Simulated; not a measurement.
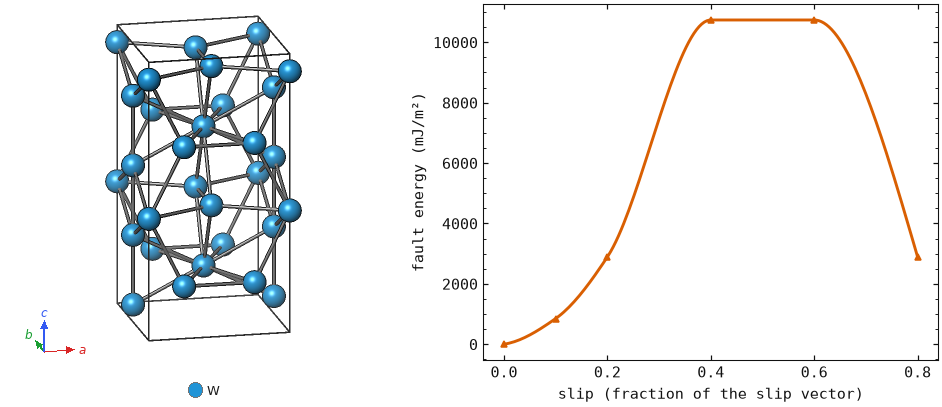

The plot gives the computed fault energy against slip for W, space group Pm-3n (No. 223). The cell is drawn beside the plot.

The given structure:
```yaml
crystal:
  lattice:
    - [0.00000, -5.05303, 0.00000]
    - [0.00000, 0.00000, -5.05303]
    - [10.10606, 0.00000, 0.00000]
  atoms:
    - { symbol: W, position: [0.00000, 0.00000, 0.43750] }
    - { symbol: W, position: [0.00000, 0.00000, 0.93750] }
    - { symbol: W, position: [0.50000, 0.50000, 0.18750] }
    - { symbol: W, position: [0.50000, 0.50000, 0.68750] }
    - { symbol: W, position: [0.50000, 0.75000, 0.93750] }
    - { symbol: W, position: [0.50000, 0.75000, 0.43750] }
    - { symbol: W, position: [0.50000, 0.25000, 0.93750] }
    - { symbol: W, position: [0.50000, 0.25000, 0.43750] }
    - { symbol: W, position: [0.00000, 0.50000, 0.06250] }
    - { symbol: W, position: [0.00000, 0.50000, 0.56250] }
    - { symbol: W, position: [0.00000, 0.50000, 0.31250] }
    - { symbol: W, position: [0.00000, 0.50000, 0.81250] }
    - { symbol: W, position: [0.25000, 0.00000, 0.18750] }
    - { symbol: W, position: [0.25000, 0.00000, 0.68750] }
    - { symbol: W, position: [0.75000, 0.00000, 0.18750] }
    - { symbol: W, position: [0.75000, 0.00000, 0.68750] }
```

Computed with an electronic-structure code: rigid slide of a crystal across a plane by tilting cell vector c, one fault a cell, unrelaxed, by plane-wave density functional theory with PAW datasets, free energies less that of the undisturbed cell; scalar-relativistic. Level: r2SCAN, no spin polarisation.

| setting | value |
| --- | --- |
| wave cutoff | 500 eV |
| k mesh | 8×8×4 |
| occupations | Gaussian |
| smearing width | 0.15 eV |
| k shift | (0, 0, 0) (mesh steps) |
| start | relaxed |
| height of the cut | 0 (fraction of cell vector c) |
| slip vector | (1, 0) (multiples of cell vectors a and b) |

The points at slip 0.6 and 0.8 follow from computed ones by symmetry.

> How high is the barrier to slip, and is there a metastable fault?

The highest fault energy among the points, a lower bound to the barrier to rigid slip along this vector, is 10700 mJ/m² at slip 0.4; no local minimum, hence no metastable fault, shows among the points.

Note: atoms far too close at some points of the scan.

The computed values:

```json
{"slip (fraction of the slip vector)": "0.0", "fault energy (mJ/m²)": "0.0"}
{"slip (fraction of the slip vector)": "0.1", "fault energy (mJ/m²)": "849.8"}
{"slip (fraction of the slip vector)": "0.2", "fault energy (mJ/m²)": "2891.6"}
{"slip (fraction of the slip vector)": "0.4", "fault energy (mJ/m²)": "10737.8"}
{"slip (fraction of the slip vector)": "0.6", "fault energy (mJ/m²)": "10737.8"}
{"slip (fraction of the slip vector)": "0.8", "fault energy (mJ/m²)": "2891.6"}
```

Run times: 4 of the runs behind this (r2SCAN single point; inputs of 16 atoms) took 66 s to 4.1 min of wall time each, on 2 threads of virtual AMD Turin (Zen 5). Launch command: `dft run input.yaml --threads 2 --pin off --max-ram 5120MiB --backend cpu --events-out ev --progress --plain --runs-dir out`. The hosts were shared, so the times are rough. The program was a development build.
